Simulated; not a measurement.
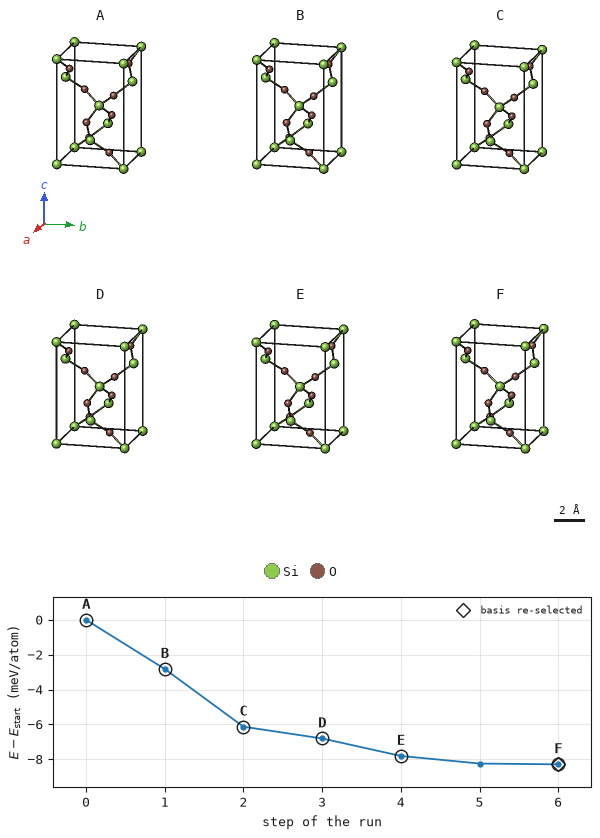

Frames of a relaxation of a crystal of SiO$_{2}$ (set up in I-42d), marked on the history of the run. The picture is a ball-and-stick view of the conventional cell (2 times the calculation's cell), seen slightly off an axis. Lengths and directions refer to the drawn axes.

Case: relaxed ecut: 650 eV.

Method: DFT LDA, scalar-relativistic, plane waves, PAW.

The input:
```yaml
crystal:
  lattice:
    - [-2.37405, 2.37405, 3.744]
    - [2.37405, -2.37405, 3.744]
    - [2.37405, 2.37405, -3.744]
  atoms:
    - { symbol: Si, position: [0.0, 0.0, 0.0] }
    - { symbol: Si, position: [0.75, 0.25, 0.5] }
    - { symbol: O, position: [0.99838, 0.625, 0.87338] }
    - { symbol: O, position: [0.375, 0.24838, 0.37338] }
    - { symbol: O, position: [0.75162, 0.125, 0.12662] }
    - { symbol: O, position: [0.875, 0.00162, 0.62662] }
basis:
  ecutwfc: 650
kpoints:
  mp_grid: { grid: [8, 8, 8] }
hamiltonian:
  xc: lda
scf:
  occupations: { method: gaussian, width: 0.02 }
output:
  forces: true
  stress: true
  eigenvalues: true
relax:
  adjacent_minimum: "off"
  f_tol: 0.01
  max_steps: 60
  cell: { stress_tol: 0.05 }
```

Launched with:
```bash
dft run input.yaml --threads 1 --pin off --max-ram 2560MiB --backend cpu --events-out ev --progress --plain --runs-dir out
```

Q: What happens along the run?

A: The largest moves relative to the cell, 0.11 Å, are those of O3, O4, O5 and O6. O5 goes along +b. Si stays in place. The drawn cell changes as follows: a = b 4.748 → 4.922 Å (+3.7 %), c 7.488 → 7.280 Å (−2.8 %); the volume changes by +4.5 %. Among the contacts that change: Si1–O3 1.621 → 1.608 Å. Among the angles between lasting bonds that change: Si1–O6–Si2 137.6° → 144.3°. The space group stays I-42d (No. 122). After 5 accepted moves (6 points after the start) the energy has fallen by 8.3 meV per atom. The largest force component goes from 0.29 to 0.0042 eV/Å. The pressure goes from −2.93 to 0.01 GPa. The SCF was repeated once at an unchanged geometry on a basis and grid sized afresh for the cell, which shifted the energy by less than 0.05 meV per atom at most. Cost: 4.2 min on 1 thread of Intel(R) Xeon(R) Processor @ 2.50GHz (Skylake/Cascade Lake), on a shared host, peak memory 0.49 GiB. Energy changes below include the shifts from bases selected anew. From step 0 to 1: volume −0.4 %, energy −2.8 meV per atom. From step 1 to 2: O atoms move most (0.03 Å), volume +0.2 %, energy −3.3 meV per atom. From step 2 to 3: O atoms move most (0.02 Å), volume +0.9 %, energy −0.7 meV per atom. From step 3 to 4: O atoms move most (0.04 Å), volume +2.3 %, energy −1.0 meV per atom. From step 4 to 6: O atoms move most (0.03 Å), volume +1.4 %, energy −0.5 meV per atom.
